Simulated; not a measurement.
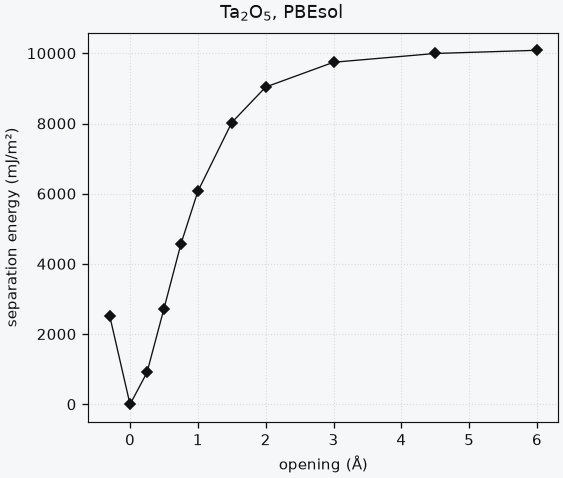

The picture above shows the separation energy against opening for Ta₂O₅, space group C2 (No. 5).

Starting cell:
```yaml
crystal:
  lattice:
    - [-2.96215, 2.53804, -0.01669]
    - [-2.96215, -2.53804, -0.01669]
    - [0.56667, 0.00000, 10.20793]
  atoms:
    - { symbol: Ta, position: [0.91491, 0.99515, 0.73007] }
    - { symbol: Ta, position: [0.41491, 0.49515, 0.23007] }
    - { symbol: Ta, position: [0.50485, 0.58509, 0.93783] }
    - { symbol: Ta, position: [0.00485, 0.08509, 0.43783] }
    - { symbol: O, position: [0.69255, 0.10158, 0.90969] }
    - { symbol: O, position: [0.19255, 0.60158, 0.40969] }
    - { symbol: O, position: [0.23689, 0.36621, 0.06211] }
    - { symbol: O, position: [0.73689, 0.86621, 0.56211] }
    - { symbol: O, position: [0.97760, 0.52240, 0.83395] }
    - { symbol: O, position: [0.47760, 0.02240, 0.33395] }
    - { symbol: O, position: [0.13379, 0.26311, 0.60579] }
    - { symbol: O, position: [0.63379, 0.76311, 0.10579] }
    - { symbol: O, position: [0.39842, 0.80745, 0.75821] }
    - { symbol: O, position: [0.89842, 0.30745, 0.25821] }
```

How it was computed, with an electronic-structure code: rigid opening of a crystal across a plane by lengthening cell vector c along the normal, one cut a cell, unrelaxed, by plane-wave density functional theory with PAW datasets, free energies less that of the undisturbed cell; scalar-relativistic. Level: PBEsol, no spin polarisation.

| setting | value |
| --- | --- |
| wave cutoff | 420 eV |
| k mesh | 7×7×3 |
| occupations | Gaussian |
| smearing width | 0.05 eV |
| k shift | (0, 0, 0) (mesh steps) |
| start | relaxed |
| height of the cut | 0 (fraction of cell vector c) |

From this curve and the settings, what does the calculation give for the traction and gap on the k mesh at the same points?

The traction goes from −199 GPa at opening −0.30 Å to 0 GPa at 6.00 Å, not monotonically, with a high of 78 GPa at 0.50 Å. The gap on the k mesh is closed at 7 of the 11 points and is largest, 2.493 eV, at 0.00 Å.

```
opening (Å)  traction (GPa)  gap on the k mesh (eV)
      -0.30            -199                   1.824
       0.00               0                   2.493
       0.25              62                   1.357
       0.50              78                   0.263
       0.75              67                   0.000
       1.00              52                   0.000
       1.50              28                   0.000
       2.00              14                   0.000
       3.00               3                   0.000
       4.50               1                   0.000
       6.00               0                   0.000
```

Keep in mind: atoms far too close at some points of the scan; gap closes along the scan on a mesh chosen for the insulator; odd k mesh can miss points on the zone edge.

Run times: 11 of the runs behind this (PBEsol single point; inputs of 14 atoms) took 23 to 93 s of wall time each (median 45 s), on 2 threads of Intel Xeon Platinum 8488C (Sapphire Rapids). Launch command: `dft run input.yaml --threads 2 --pin off --max-ram 5120MiB --backend cpu --events-out ev --progress --plain --runs-dir out`. The hosts were shared, and the program was a development build.
